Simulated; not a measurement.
# TaN: 5 runs along one coordinate

System: TaN (I4/mmm, 2 atoms in the cell).
Method: DFT PBE, scalar-relativistic, plane waves, PAW, no spin polarisation.

The 5 runs differ only in the geometry, by a strain of the cell at fixed fractional positions. Against run 3, the strain is εxx = η and εyy = η. The structure derives from an entry of the Crystallography Open Database.

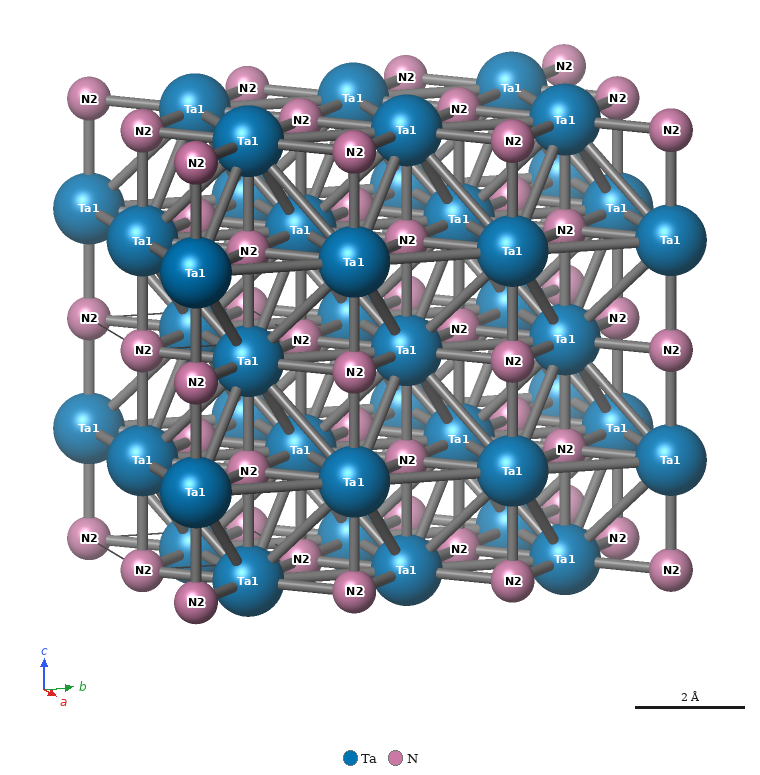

Figure 1. The structure of run 3 (ball-and-stick view of the cell 2 times as large as that of the calculation, set on its symmetry axes, repeated 2 × 3 × 2, seen slightly off an axis; atoms are numbered from 1 in the order of the input). An atom can appear more than once, as a periodic image.

## Input of run 3
```yaml
crystal:
  lattice:
    - [0.0, 2.179, 2.07005]
    - [2.179, 0.0, 2.07005]
    - [2.179, 2.179, 0.0]
  atoms:
    - { symbol: Ta, position: [0.5, 0.5, 0.5] }
    - { symbol: "N", position: [0.0, 0.0, 0.0] }
basis:
  ecutwfc: 420
kpoints:
  mp_grid: { grid: [18, 18, 18] }
hamiltonian:
  xc: pbe
scf:
  occupations: { method: gaussian, width: 0.15 }
output:
  forces: true
  stress: true
  eigenvalues: true
```

Command:
```bash
dft run input.yaml --threads 1 --pin off --max-ram 2560MiB --backend cpu --events-out ev --progress --plain --runs-dir out
```

Run 4 differs from it as follows:
```diff
-    - [0.0, 2.179, 2.07005]
-    - [2.179, 0.0, 2.07005]
-    - [2.179, 2.179, 0.0]
+    - [0.0, 2.233475, 2.07005]
+    - [2.233475, 0.0, 2.07005]
+    - [2.233475, 2.233475, 0.0]
```

## Results, with one run withheld

```csv
run,strain parameter η (%),"free energy per atom, from the lowest run given (meV)",pressure (GPa)
1,−5.0000,353.70,98.18
2,−2.5000,130.55,64.98
3,0.0000,14.33,39.72
4,2.5000,?,?
5,5.0000,0.00,6.77
```

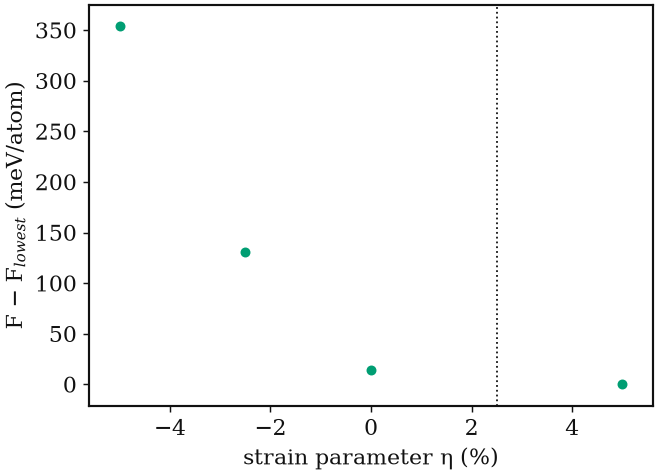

Figure 2. Free energy per atom of the runs given; the dotted line marks run 4.

What should run 4 give?

A quadratic polynomial in the coordinate, fitted to the 4 runs given, misses them by at most 7.47 meV per atom. With x = η + 0.6250, it reads F = 33.214 − 43.356 x + 6.6875 x² (meV per atom). At run 4 it gives −36.97 meV per atom, and the run itself gives −21.43. The fit has its minimum at η = 2.6166 %.

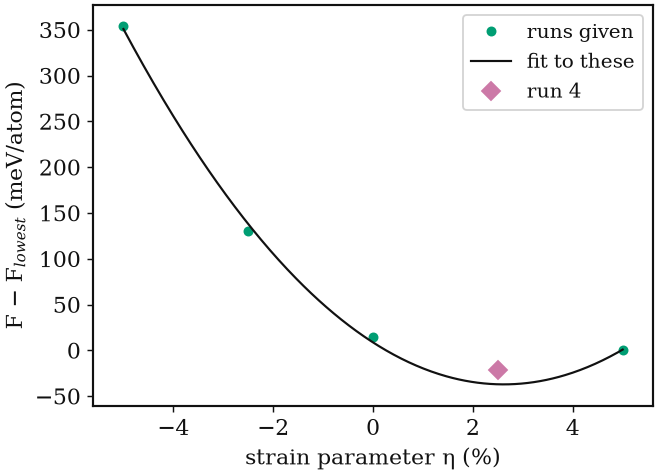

Figure 3. The fit and the withheld run.

## Output, shortened to warnings, some set-up lines, iterations and results (run 4)
```
Basis set: ecut = 420 eV, 395 PW (Γ), exchange–correlation on 48×48×48 points (8 copies of the dense FFT grid, shifted against one another)
Symmetry: 16 space group operations
k-points: 480 of 5832
Initial density: superposition of atomic densities (neutral atoms: chi_scale 0, normalization atom), corrected by the library's trained network
[...]
SCF iter   1: F=—  HF=-10317.695020 eV  |F-HF|=—  |Δ(HF+E_count)|=         —  Δρ=4.19e-3  dr2=2.05e-3  ethr=1.77e-3  ⟨swp⟩=5.2  Hψ=72560  notcnv=0  defer=170
SCF iter   2: F=—  HF=-10317.694322 eV  |F-HF|=—  |Δ(HF+E_count)|=   6.98e-4  Δρ=2.42e-3  dr2=7.82e-4  ethr=1.14e-5  ⟨swp⟩=1.2  Hψ=12163  notcnv=0  defer=170
SCF iter   3: F=—  HF=-10317.694175 eV  |F-HF|=—  |Δ(HF+E_count)|=   1.47e-4  Δρ=3.23e-4  dr2=1.22e-5  ethr=4.35e-6  ⟨swp⟩=2.5  Hψ=10611  notcnv=0  defer=170
SCF iter   4: F=—  HF=-10317.694171 eV  |F-HF|=—  |Δ(HF+E_count)|=   4.09e-6  Δρ=5.28e-5  dr2=3.89e-7  ethr=6.79e-8  ⟨swp⟩=2.1  Hψ=9413  notcnv=0  defer=170
SCF iter   5: F=-10317.694171 eV  HF=-10317.694171 eV  |F-HF|=4.66e-9  |Δ(HF+E_count)|=   7.38e-8  Δρ=6.85e-6  dr2=6.73e-9  ethr=2.16e-9  ⟨swp⟩=2.6  Hψ=10128  notcnv=0  …
SCF iter   6: F=-10317.694171 eV  HF=-10317.694171 eV  |F-HF|=8.19e-11  |Δ(HF+E_count)|=   2.73e-9  Δρ=1.87e-6  dr2=2.28e-10  ethr=3.74e-11  ⟨swp⟩=5.4  Hψ=33868  notcnv=0
SCF 1 converged in 6 iterations: F = -10317.694171 eV  dr2 = 2.28e-10
SCF converged after 6 iterations
Free energy (F): -10317.694171 eV
Harris-Foulkes:  -10317.694171 eV  (|F-HF|=8.19e-11)
Internal energy: -10317.684892 eV  (E = F + TS)
E sigma→0 (E₀):  -10317.689531 eV
Entropy (-TS):   -0.009279 eV (-4.639 meV/atom)
Fermi energy:    22.391713 eV
--- Per-component energies (eV) ---
  E_band       = -32.802755
  E_kinetic    = 504.486628
  E_local      = -568.739848  (includes V_loc(G=0)·N_el)
  E_nonlocal   = 60.747329
  E_hartree    = 194.001104
  E_xc         = -281.081637
  E_vxc        = -283.908564  (∫ρ·V_xc dr)
  E_paw        = -8524.895301  (= ΣΔE_a)
  E_vpaw       = -133.390591  (= ΣTr[D̂ρ^β])
  E_aug_tail   = 0.000181  (compensation charges beyond the density's cutoff)
  E_ewald      = -1702.203348
  E_smearing   = -0.009279  (= −TS)
  E_closure    = 0.000000  (closes the sum)
  Σ components = -10317.694171   (vs F -10317.694171, Δ=0.00e0)
--- Forces (eV/Å), atoms counted from 1 ---
  atom   1  Ta     0.00000000     0.00000000     0.00000000
  atom   2  N     -0.00000000    -0.00000000     0.00000000
  max |Σ_I F_I| component: 2.45e-29 eV/Å
--- Stress (GPa, compression-positive) ---
        1.271249       0.000000       0.000000
        0.000000       1.271249       0.000000
        0.000000       0.000000      59.779304
  P = ⅓ Tr σ = 20.7739 GPa (207.739 kbar)
```

Notes: Spin–orbit coupling is left out, which matters for Ta.

Cost: 5 timed runs behind this (PBE single point; inputs of 2 atoms) needed 2.7 to 9.9 s of wall time each (median 7.5 s), on one thread of Arm Neoverse V2. The hosts were shared with other jobs. The program was a development build.
